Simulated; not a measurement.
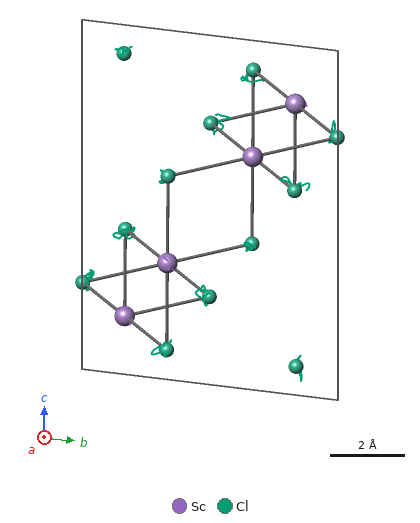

First-principles dynamics of a 16-atom cell of ScCl₃ (set up in R-3), 432 fs long. Lines trace each atom's path, in the colour of its element; spheres stand at the starting positions. Seen along the a axis in the simulation cell.

The calculation used DFT PBE+D3(BJ), scalar-relativistic, plane waves, PAW. Settings: plane-wave cutoff 420 eV; k-point mesh 2 × 2 × 1; Fermi-Dirac smearing 0.0689 eV; volume 1.02 times that of the reference cell; Langevin thermostat and barostat (NPT); set temperature 800 K; time step 6 fs; friction 0.05 per fs; target pressure 2 GPa.

The input:
```yaml
crystal:
  lattice:
    - [-3.2131383425, -5.565318861, 0.0]
    - [-3.2131383425, 1.855106287, 5.9659206141]
    - [-6.4262766851, 3.710212574, -5.9659206141]
  atoms:
    - { symbol: Sc, position: [0.5, 0.1666, 0.1667] }
    - { symbol: Sc, position: [0.0, 0.6666, 0.6667] }
    - { symbol: Sc, position: [0.5, 0.8334, 0.8333] }
    - { symbol: Sc, position: [0.0, 0.3334, 0.3333] }
    - { symbol: Cl, position: [0.83335, 0.33065, 0.08465] }
    - { symbol: Cl, position: [0.33335, 0.83065, 0.58465] }
    - { symbol: Cl, position: [0.3333, 0.164, 0.918] }
    - { symbol: Cl, position: [0.8333, 0.664, 0.418] }
    - { symbol: Cl, position: [0.33335, 0.49735, 0.25135] }
    - { symbol: Cl, position: [0.83335, 0.99735, 0.75135] }
    - { symbol: Cl, position: [0.16665, 0.66935, 0.91535] }
    - { symbol: Cl, position: [0.66665, 0.16935, 0.41535] }
    - { symbol: Cl, position: [0.6667, 0.836, 0.082] }
    - { symbol: Cl, position: [0.1667, 0.336, 0.582] }
    - { symbol: Cl, position: [0.66665, 0.50265, 0.74865] }
    - { symbol: Cl, position: [0.16665, 0.00265, 0.24865] }
basis:
  ecutwfc: 420
kpoints:
  mp_grid: { grid: [2, 2, 1], shift: [0.5, 0.5, 0.0] }
hamiltonian:
  xc: pbe
  dispersion: d3bj
scf:
  occupations: { method: fermi_dirac, width: 0.0689 }
  lower_state_search: "off"
  convergence: { dr2_threshold: 1.0e-07 }
output:
  forces: true
  stress: true
md:
  timestep: 6.0
  n_steps: 72
  ensemble: npt_langevin
  temperature: 800.0
  initial_velocities: maxwell_boltzmann
  seed: 63243
  friction: 0.05
  pressure: 2.0
```

Run as
```bash
dft run input.yaml --threads 4 --pin off --max-ram 5120MiB --backend cpu --events-out ev --progress --plain --runs-dir out
```

What do the traces tell about the motion?

In the second half of the run the atoms are, in the root-mean-square, this far from where they began (common drift taken out): Cl 0.33 Å, Sc 0.25 Å. That is small against the typical shortest distance between atoms in the first frame, about 2.6 Å: the atoms vibrate about their sites and the arrangement holds. Over the second half the temperature averages 828 K (spread ±162 K). The potential energy still changes at the end, so equilibrium isn't shown. The potential energy in the second half lies on average 21.7 meV per atom above the first frame. The mean pressure there is 0.4 GPa. The volume ends +1.3 % from the start. The time step of 6 fs is long for the fastest vibrations here (lightest element chlorine).

The run took roughly 8 core-minutes on a shared host.
